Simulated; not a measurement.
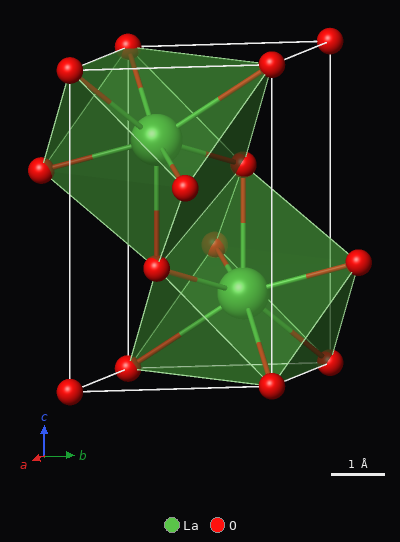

**Figure 1.** The structure as given in the input (polyhedral view of the cell of the calculation, seen slightly off an axis; polyhedra are completed across the faces of the cell).

**Band-structure calculation, with input and output: La$_{2}$O$_{3}$**

The run: band-structure calculation of La$_{2}$O$_{3}$ (5 atoms in the cell). Method and program: DFT, r2SCAN with spin-orbit coupling, plane waves, PAW.

The structure derives from a Materials Project entry. The geometry comes from this level: r2SCAN (a point of a series of strains).

## What the program printed
```
scf.n_extra_bands = 10 over 40 filled bands (N_el = 40.0): the run solves 50 bands
Engine: dft, x86_64-unknown-linux-gnu
Pseudopotentials: kind: paw_fr
Pseudopotential: La, paw_fr, valence charge 11, recommended cutoff 500 eV (meta_gga), La.paw#standard-fr
Pseudopotential: O, paw_fr, valence charge 6, recommended cutoff 500 eV (meta_gga), O.paw#standard-fr
Functional definition: r2SCAN
  parameter k0 = 0.174
  parameter k1 = 0.065
  parameter a1 = 4.9479
  exchange = r2scan_x(k0 = k0, k1 = k1, a1 = a1)
  correlation = r2scan_c
non-collinear run that drives no moment, with spin-orbit: no starting moment large enough to seed its density (crystal.atoms[].spin), no starting occupations that ask for one, no magnetisation constraint and no magnetic field, so the semilocal B_xc is pinned to zero
Crystal: 5 atoms, lattice volume = 82.155 Å³
Basis set: ecut = 500 eV, 2069 PW (Γ), exchange–correlation on 120×120×180 points (64 copies of the dense FFT grid, shifted against one another)
Bands: 50, of which v1, the nominal top of the filled ones, is band 40 counted from 1 (39 counted from 0)
Symmetry: 12 space group operations + 12 with time reversal
Magnetic group: BNS 164.86 (UNI 1316), of the structure as read, at distance tolerance 4.3e-5 Å
k-points: 69 of 576
Projection manifold: j_resolved (fully-relativistic pseudo-atomic orbitals)
Non-local potential: La, projectors of the file, l = 0: 3, l = 1: 4, l = 2: 4, l = 3: 6
Non-local potential: O, projectors of the file, l = 0: 2, l = 1: 4, l = 2: 2
PAW form: soft (Blöchl's): semilocal exchange-correlation on the pseudo side does not see the compensation charge
PAW frozen core: La, regenerated for the run's functional (the file was generated under x = pbe(κ = 0.804, μ = 0.2195149727645171), c = pbe(β = 0.06672455060314922))
PAW frozen core: O, regenerated for the run's functional (the file was generated under x = pbe(κ = 0.804, μ = 0.2195149727645171), c = pbe(β = 0.06672455060314922))
PAW one-centre angular grid: La, 974 points (default); XC on 285 of its mesh's 2815 points in the sphere
PAW one-centre angular grid: O, 302 points (default); XC on 160 Gauss nodes
Initial density: superposition of atomic densities (chi_scale 0.1, normalization cell, long waves kept (reshape's long-wave potential 0.03 eV rms))
Initial wavefunctions: pseudopotential atomic-orbital guess
Functional: x = r2scan, c = r2scan; τ floored in thin density (d = 2e-4 eV/Å³)
SCF iter   1: F=—  HF=-14217.231529 eV  |F-HF|=—  |Δ(HF+E_count)|=         —  Δρ=4.83e-2  dr2=1.60e0  dr2_τ=3.12e-2  dr2_m=0.00e0 (ungated)  ethr=3.10e-3  |M|=0.00e0 ∫|m|=0.00e0 μB  |m|>n=0.0e0 m-floor=0.0e0 τ_xc=0.0e0  β_m=0.30  ⟨swp⟩=4.3  Hψ=9383  notcnv=0  defer=346
preconditioner: auto → Resta (q_TF=auto, 2.420 Å⁻¹)  ε∞=4.6  [insulator: Δε(μ)=3.750 eV  Ē_g=13.013 eV  n_scr=22 (ndim 8)  ℏωp=24.6 eV  f_vac=0.000  ε∞_Penn≈4.6]
spin=Noncollinear: Resta preconditioning applied to the charge; magnetization (m_x, m_y, m_z) channels mix plain (no charge-response kernel on spin).
SCF iter   2: F=—  HF=-14217.383594 eV  |F-HF|=—  |Δ(HF+E_count)|=   1.52e-1  Δρ=3.05e-2  dr2=7.79e-1  dr2_τ=8.69e-3  dr2_m=0.00e0 (ungated)  ethr=3.10e-3  |M|=0.00e0 ∫|m|=0.00e0 μB  |m|>n=0.0e0 m-floor=0.0e0 τ_xc=0.0e0  β_m=0.53  ⟨swp⟩=3.2  Hψ=2688  notcnv=0  defer=322
SCF iter   3: F=—  HF=-14217.567609 eV  |F-HF|=—  |Δ(HF+E_count)|=   1.84e-1  Δρ=1.72e-2  dr2=2.28e-1  dr2_τ=6.51e-3  dr2_m=0.00e0 (ungated)  ethr=1.95e-3  |M|=0.00e0 ∫|m|=0.00e0 μB  |m|>n=0.0e0 m-floor=0.0e0 τ_xc=0.0e0  β_m=0.63  ⟨swp⟩=3.2  Hψ=1922  notcnv=0  defer=368
SCF iter   4: F=—  HF=-14217.609889 eV  |F-HF|=—  |Δ(HF+E_count)|=   4.23e-2  Δρ=3.42e-3  dr2=1.03e-2  dr2_τ=1.29e-4  dr2_m=0.00e0 (ungated)  ethr=5.71e-4  |M|=0.00e0 ∫|m|=0.00e0 μB  |m|>n=0.0e0 m-floor=0.0e0 τ_xc=0.0e0  β_m=0.82  ⟨swp⟩=5.1  Hψ=3328  notcnv=0  defer=398
SCF iter   5: F=—  HF=-14217.614084 eV  |F-HF|=—  |Δ(HF+E_count)|=   4.20e-3  Δρ=1.33e-3  dr2=1.50e-3  dr2_τ=3.95e-5  dr2_m=0.00e0 (ungated)  ethr=2.57e-5  |M|=0.00e0 ∫|m|=0.00e0 μB  |m|>n=0.0e0 m-floor=0.0e0 τ_xc=0.0e0  β_m=0.84  ⟨swp⟩=3.3  Hψ=2953  notcnv=0  defer=414
SCF iter   6: F=—  HF=-14217.614240 eV  |F-HF|=—  |Δ(HF+E_count)|=   1.56e-4  Δρ=9.59e-4  dr2=6.46e-4  dr2_τ=2.01e-5  dr2_m=0.00e0 (ungated)  ethr=3.76e-6  |M|=0.00e0 ∫|m|=0.00e0 μB  |m|>n=0.0e0 m-floor=0.0e0 τ_xc=0.0e0  β_m=0.73  ⟨swp⟩=3.1  Hψ=3082  notcnv=0  defer=414
SCF iter   7: F=—  HF=-14217.614125 eV  |F-HF|=—  |Δ(HF+E_count)|=   1.15e-4  Δρ=1.08e-4  dr2=7.81e-6  dr2_τ=2.20e-7  dr2_m=0.00e0 (ungated)  ethr=1.62e-6  |M|=0.00e0 ∫|m|=0.00e0 μB  |m|>n=0.0e0 m-floor=0.0e0 τ_xc=0.0e0  β_m=0.86  ⟨swp⟩=3.0  Hψ=3025  notcnv=0  defer=414
SCF iter   8: F=—  HF=-14217.614146 eV  |F-HF|=—  |Δ(HF+E_count)|=   2.16e-5  Δρ=2.12e-5  dr2=3.63e-7  dr2_τ=5.97e-9  dr2_m=0.00e0 (ungated)  ethr=1.95e-8  |M|=0.00e0 ∫|m|=0.00e0 μB  |m|>n=0.0e0 m-floor=0.0e0 τ_xc=0.0e0  β_m=0.93  ⟨swp⟩=2.0  Hψ=3064  notcnv=0  defer=378
SCF iter   9: F=-14217.614146 eV  HF=-14217.614146 eV  |F-HF|=4.28e-8  |Δ(HF+E_count)|=   1.28e-7  Δρ=9.29e-6  dr2=6.64e-8  dr2_τ=1.53e-9  dr2_m=0.00e0 (ungated)  ethr=2.50e-10  |M|=0.00e0 ∫|m|=0.00e0 μB  |m|>n=0.0e0 m-floor=0.0e0 τ_xc=0.0e0  ⟨swp⟩=27.0  Hψ=19754  notcnv=0
SCF 1 converged in 9 iterations: F = -14217.614146 eV  dr2 = 6.64e-8
  greatest PAW one-centre occupation: 0.967 electrons in one spin orbital (limit 2), on the La atom at site 1 (counted from 0), in its partial waves of l = 0
NSCF: frozen V_eff on 8 k-points
SCF converged after 9 iterations
Magnetization: |M| = 0.0000 μB,  M = (+0.0000, +0.0000, +0.0000) μB
Absolute magnetization: 0.0000 μB (∫|m|)
  site 0: m = (+0.0000, +0.0000, +0.0000) μB, |m| = 0.0000 μB  (R = 0.98 Å)
  site 1: m = (+0.0000, +0.0000, +0.0000) μB, |m| = 0.0000 μB  (R = 0.98 Å)
  site 2: m = (+0.0000, +0.0000, +0.0000) μB, |m| = 0.0000 μB  (R = 0.98 Å)
  site 3: m = (+0.0000, +0.0000, +0.0000) μB, |m| = 0.0000 μB  (R = 0.98 Å)
  site 4: m = (+0.0000, +0.0000, +0.0000) μB, |m| = 0.0000 μB  (R = 1.12 Å)
Free energy (F): -14217.614146 eV
Harris-Foulkes:  -14217.614146 eV  (|F-HF|=4.28e-8)
Internal energy: -14217.614146 eV  (E = F + TS)
E sigma→0 (E₀):  -14217.614146 eV
Fermi energy:    9.407679 eV
--- Per-component energies (eV) ---
  E_band       = -34.972366
  E_kinetic    = 915.529644
  E_local      = -1539.148854  (includes V_loc(G=0)·N_el)
  E_nonlocal   = 331.331654
  E_hartree    = 550.664871
  E_xc         = -488.336577
  E_vxc        = -643.433078  (∫ρ·V_xc dr)
  E_paw        = -11327.200764  (= ΣΔE_a)
  E_vpaw       = -237.737471  (= ΣTr[D̂ρ^β])
  E_aug_tail   = 0.002978  (compensation charges beyond the density's cutoff)
  E_vtau       = 37.145866  (kinetic-family band-sum trace: ∫τ·v_τ [+ j·A + Jᵃ·Aᵃ] dr)
  E_ewald      = -2660.496743
  E_core_change = 0.039645  (= ΣΔE_core)
  E_smearing   = -0.000000  (= −TS)
  E_closure    = -0.000000  (closes the sum)
  Σ components = -14217.614146   (vs F -14217.614146, Δ=0.00e0)
--- Forces (eV/Å), atoms counted from 1 ---
  atom   1  La    -0.00000000    -0.00000000     0.00133002
  atom   2  La     0.00000000     0.00000000    -0.00133002
  atom   3  O      0.00000000     0.00000000    -0.00059163
  atom   4  O     -0.00000000    -0.00000000     0.00059163
  atom   5  O     -0.00000000     0.00000000     0.00000000
  max |Σ_I F_I| component: 9.25e-18 eV/Å
--- Stress (GPa, compression-positive) ---
       -0.004869       0.000000       0.000000
        0.000000      -0.004869       0.000000
        0.000000       0.000000       0.005893
  P = ⅓ Tr σ = -0.0013 GPa (-0.013 kbar)
--- Band table (eV; the first three rows and the last of 69) ---
  k-point 0: bands = ["-21.2918", "-21.2918", "-21.0372", "-21.0372", "-8.5106", "-8.5106", "-7.3076", "-7.3076", "-6.8076", "-6.8076", "-5.7810", "-5.7810", "-5.5193", "-5.5193", "-3.6020", "-3.6020", "-3.3492", "-3.3492", "-3.2848", "-3.2848", "-3.0197", "-3.0197", "6.9705", "6.9705", "6.9745", "6.9745", "7.0924", "7.0924", "7.2027", "7.2027", "7.2964", "7.2964", "7.7451", "7.7451", "8.9661", "8.9661", "9.0404", "9.0404", "9.2728", "9.2728", "14.1525", "14.1525", "14.4776", "14.4776", "14.4953", "14.4953", "15.1103", "15.1103", "15.2971", "15.2971"]
  k-point 1: bands = ["-21.2565", "-21.2565", "-21.0751", "-21.0751", "-8.4257", "-8.4257", "-7.3031", "-7.3031", "-6.9926", "-6.9926", "-5.6833", "-5.6833", "-5.5241", "-5.5241", "-3.5708", "-3.5708", "-3.3814", "-3.3814", "-3.2992", "-3.2992", "-2.9741", "-2.9741", "6.7338", "6.7338", "6.7699", "6.7699", "6.9419", "6.9419", "7.3459", "7.3459", "7.3820", "7.3820", "8.0994", "8.0994", "8.9646", "8.9646", "9.0300", "9.0300", "9.0951", "9.0951", "14.3081", "14.3081", "14.5576", "14.5576", "14.5641", "14.5641", "15.1108", "15.1108", "15.2983", "15.2983"]
  k-point 2: bands = ["-21.1835", "-21.1835", "-21.1507", "-21.1507", "-8.3216", "-8.3216", "-7.3239", "-7.3239", "-7.1511", "-7.1511", "-5.5883", "-5.5883", "-5.5466", "-5.5466", "-3.5208", "-3.5208", "-3.4324", "-3.4324", "-3.3097", "-3.3097", "-2.9328", "-2.9328", "6.6107", "6.6107", "6.6547", "6.6547", "6.7696", "6.7696", "7.4475", "7.4475", "7.4719", "7.4719", "8.3935", "8.3935", "8.6194", "8.6194", "9.0540", "9.0540", "9.1557", "9.1557", "14.5833", "14.5833", "14.6265", "14.6265", "14.6341", "14.6341", "14.8725", "14.8725", "15.3490", "15.3490"]
  k-point 68: bands = ["-21.0043", "-21.0043", "-21.0043", "-21.0043", "-9.0493", "-9.0493", "-8.7517", "-8.7517", "-7.3364", "-7.3364", "-5.8375", "-5.8375", "-5.0954", "-5.0954", "-3.9728", "-3.9728", "-3.4871", "-3.4871", "-2.9058", "-2.9058", "-2.3102", "-2.3102", "7.0731", "7.0731", "7.1371", "7.1371", "7.6796", "7.6796", "7.9703", "7.9703", "8.0011", "8.0011", "8.7803", "8.7803", "9.1056", "9.1056", "9.1061", "9.1061", "9.2039", "9.2039", "14.0411", "14.0411", "14.7150", "14.7150", "14.8580", "14.8580", "14.8697", "14.8697", "15.2345", "15.2345"]
```

## File rho_z.tsv
```
# z_ang	rho[e/angstrom^3]	m_x[e/angstrom^3]	m_y[e/angstrom^3]	m_z[e/angstrom^3]	m_norm[e/angstrom^3]
# format = dft-planar-average/11
# lattice	3.935101544	0.000000000	0.000000000
# lattice	-1.967550772	3.407897904	0.000000000
# lattice	0.000000000	0.000000000	6.126227153
# sites	5
# site	57	1.967550772	1.135965968	4.618214466
# site	57	-0.000000000	2.271931936	1.508012687
# site	8	1.967550772	1.135965968	2.167987801
# site	8	-0.000000000	2.271931936	3.958239352
# site	8	0.000000000	0.000000000	0.000000000
0.000000	5.655161e-1	0.000000e0	0.000000e0	0.000000e0	0.000000e0
0.136138	5.385201e-1	0.000000e0	0.000000e0	0.000000e0	0.000000e0
0.272277	4.675658e-1	0.000000e0	0.000000e0	0.000000e0	0.000000e0
0.408415	3.844344e-1	0.000000e0	0.000000e0	0.000000e0	0.000000e0
0.544554	3.295138e-1	0.000000e0	0.000000e0	0.000000e0	0.000000e0
0.680692	3.216162e-1	0.000000e0	0.000000e0	0.000000e0	0.000000e0
0.816830	3.487534e-1	0.000000e0	0.000000e0	0.000000e0	0.000000e0
0.952969	3.897657e-1	0.000000e0	0.000000e0	0.000000e0	0.000000e0
1.089107	4.302529e-1	0.000000e0	0.000000e0	0.000000e0	0.000000e0
1.225245	4.672442e-1	0.000000e0	0.000000e0	0.000000e0	0.000000e0
1.361384	5.070592e-1	0.000000e0	0.000000e0	0.000000e0	0.000000e0
1.497522	5.574748e-1	0.000000e0	0.000000e0	0.000000e0	0.000000e0
1.633661	6.262469e-1	0.000000e0	0.000000e0	0.000000e0	0.000000e0
1.769799	7.134371e-1	0.000000e0	0.000000e0	0.000000e0	0.000000e0
1.905937	7.941597e-1	0.000000e0	0.000000e0	0.000000e0	0.000000e0
2.042076	8.280901e-1	0.000000e0	0.000000e0	0.000000e0	0.000000e0
2.178214	7.890670e-1	0.000000e0	0.000000e0	0.000000e0	0.000000e0
2.314352	6.803485e-1	0.000000e0	0.000000e0	0.000000e0	0.000000e0
2.450491	5.289820e-1	0.000000e0	0.000000e0	0.000000e0	0.000000e0
2.586629	3.753813e-1	0.000000e0	0.000000e0	0.000000e0	0.000000e0
2.722768	2.562815e-1	0.000000e0	0.000000e0	0.000000e0	0.000000e0
2.858906	1.849342e-1	0.000000e0	0.000000e0	0.000000e0	0.000000e0
2.995044	1.529747e-1	0.000000e0	0.000000e0	0.000000e0	0.000000e0
3.131183	1.529747e-1	0.000000e0	0.000000e0	0.000000e0	0.000000e0
3.267321	1.849342e-1	0.000000e0	0.000000e0	0.000000e0	0.000000e0
3.403460	2.562815e-1	0.000000e0	0.000000e0	0.000000e0	0.000000e0
3.539598	3.753813e-1	0.000000e0	0.000000e0	0.000000e0	0.000000e0
3.675736	5.289820e-1	0.000000e0	0.000000e0	0.000000e0	0.000000e0
3.811875	6.803485e-1	0.000000e0	0.000000e0	0.000000e0	0.000000e0
3.948013	7.890670e-1	0.000000e0	0.000000e0	0.000000e0	0.000000e0
4.084151	8.280901e-1	0.000000e0	0.000000e0	0.000000e0	0.000000e0
4.220290	7.941597e-1	0.000000e0	0.000000e0	0.000000e0	0.000000e0
4.356428	7.134371e-1	0.000000e0	0.000000e0	0.000000e0	0.000000e0
4.492567	6.262469e-1	0.000000e0	0.000000e0	0.000000e0	0.000000e0
4.628705	5.574748e-1	0.000000e0	0.000000e0	0.000000e0	0.000000e0
4.764843	5.070592e-1	0.000000e0	0.000000e0	0.000000e0	0.000000e0
4.900982	4.672442e-1	0.000000e0	0.000000e0	0.000000e0	0.000000e0
5.037120	4.302529e-1	0.000000e0	0.000000e0	0.000000e0	0.000000e0
5.173258	3.897657e-1	0.000000e0	0.000000e0	0.000000e0	0.000000e0
5.309397	3.487534e-1	0.000000e0	0.000000e0	0.000000e0	0.000000e0
5.445535	3.216162e-1	0.000000e0	0.000000e0	0.000000e0	0.000000e0
5.581674	3.295138e-1	0.000000e0	0.000000e0	0.000000e0	0.000000e0
5.717812	3.844344e-1	0.000000e0	0.000000e0	0.000000e0	0.000000e0
5.853950	4.675658e-1	0.000000e0	0.000000e0	0.000000e0	0.000000e0
5.990089	5.385201e-1	0.000000e0	0.000000e0	0.000000e0	0.000000e0
```

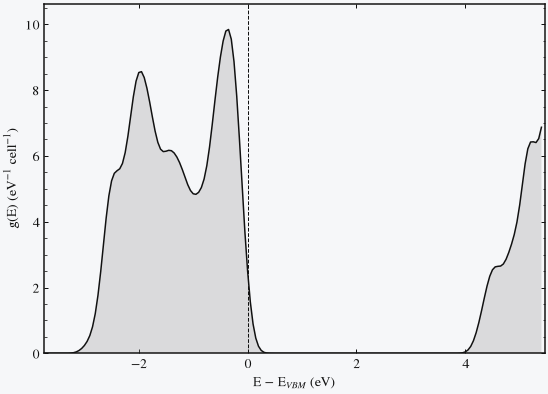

**Figure 2.** Density of states (the curve is built from the levels of the k mesh with Gaussians 0.3 eV wide, which also blur the band edges), with energies from the valence-band top. There is a gap of 4.21 eV on the k-point mesh. Small ripples come from the finite k-point mesh.

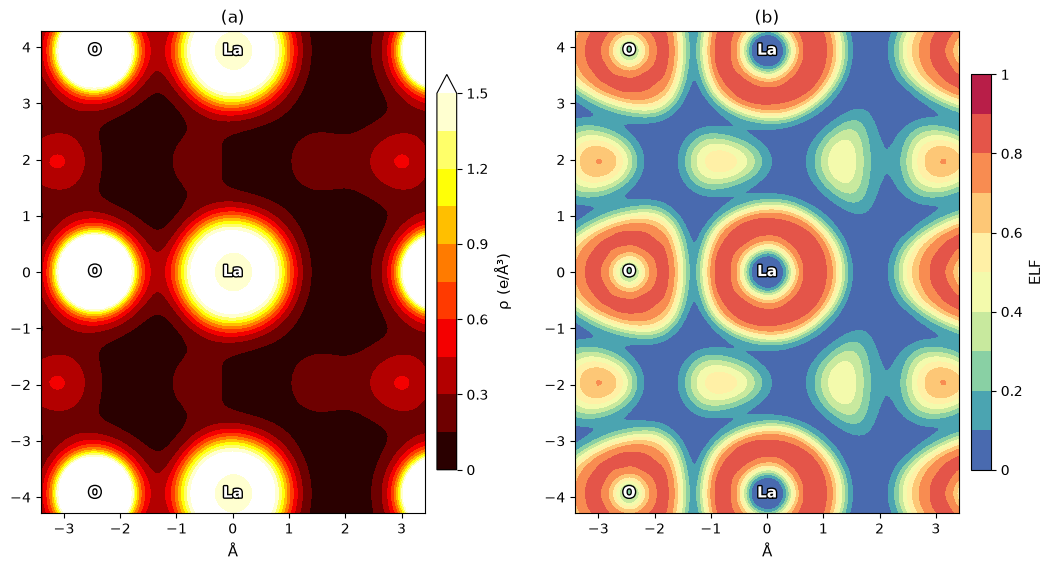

**Figure 3.** (a) valence pseudo-density; (b) ELF on the (11̄0) plane of the conventional cell. Atoms in the plane: La and O. La–O (2.45 Å): ρ at the midpoint is about 0.42 e/Å³; the ELF is about 0.25 at the midpoint. Away from the nuclei the density in this plane falls to 0.04 e/Å³ at its lowest. The strong features right at La lie inside the PAW spheres (semicore, d or f shells) and say nothing about bonding. In a PAW calculation such maps are meaningful between the atoms, not at the nuclei.

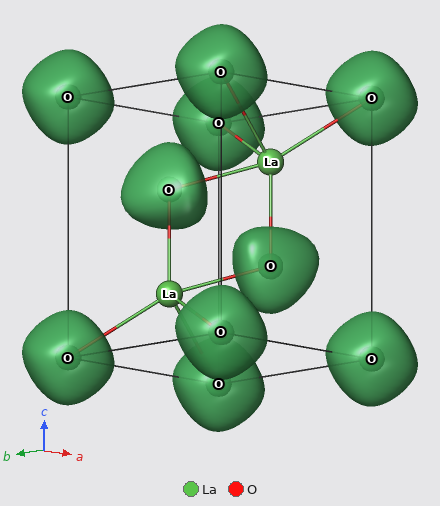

**Figure 4.** Isosurface of the ELF at 0.6 (green), seen at an oblique angle. Core shells and regions of very low density are left out. Sticks mark near contacts. The outline is the cell set on symmetry axes. Values along some short contacts: La–O (2.37 Å): the ELF is about 0.25 at the midpoint. La–O (2.45 Å): the ELF is about 0.25 at the midpoint.

The run was set up as follows.

## The input
```yaml
crystal:
  lattice:
    - [3.9351015445, 0.0, 0.0]
    - [-1.9675507723, 3.407897904, 0.0]
    - [0.0, 0.0, 6.1262271529]
  atoms:
    - { symbol: La, position: [0.6666666667, 0.3333333333, 0.7538431649] }
    - { symbol: La, position: [0.3333333333, 0.6666666667, 0.2461568351] }
    - { symbol: O, position: [0.6666666667, 0.3333333333, 0.3538862904] }
    - { symbol: O, position: [0.3333333333, 0.6666666667, 0.6461137096] }
    - { symbol: O, position: [0.0, 0.0, 0.0] }
kpoints:
  mp_grid: { grid: [12, 12, 4] }
  band_path:
    path:
      - [0.0, 0.0, 0.0]
      - [0.5, 0.0, 0.0]
      - [0.3333333333, 0.3333333333, 0.0]
      - [0.0, 0.0, 0.5]
      - [0.5, 0.0, 0.5]
      - [0.3333333333, 0.3333333333, 0.5]
      - [0.0, 0.5, 0.5]
      - [0.0, 0.5, 0.0]
    npoints: 1
hamiltonian:
  xc: r2scan
scf:
  occupations: { method: fixed }
  n_extra_bands: 10
magnetization:
  noncollinear: true
  spin_orbit: true
output:
  forces: true
  stress: true
  eigenvalues: true
  write_density: true
  write_potential: true
  elf: true
  volumetric_format: npy
```

## Summary

```csv
quantity,value
outcome,converged
space group (tolerance 0.01 Å),P-3m1 (164)
electrons treated,40
free energy,−14217.6141 eV
Fermi energy,9.408 eV
gap on the k-point mesh,4.21 eV
net moment of the cell,0.00 μB
integrated absolute moment,0.00 μB
pressure,0.00 GPa
largest force (length of the vector),0.001 eV/Å
hardware,"1 × NVIDIA H100 80GB HBM3, 2 threads of AMD EPYC (Zen 3), 144 GiB of memory available, shared host"
wall time,14 s (CPU time 19 s)
peak memory,1.7 GiB
```
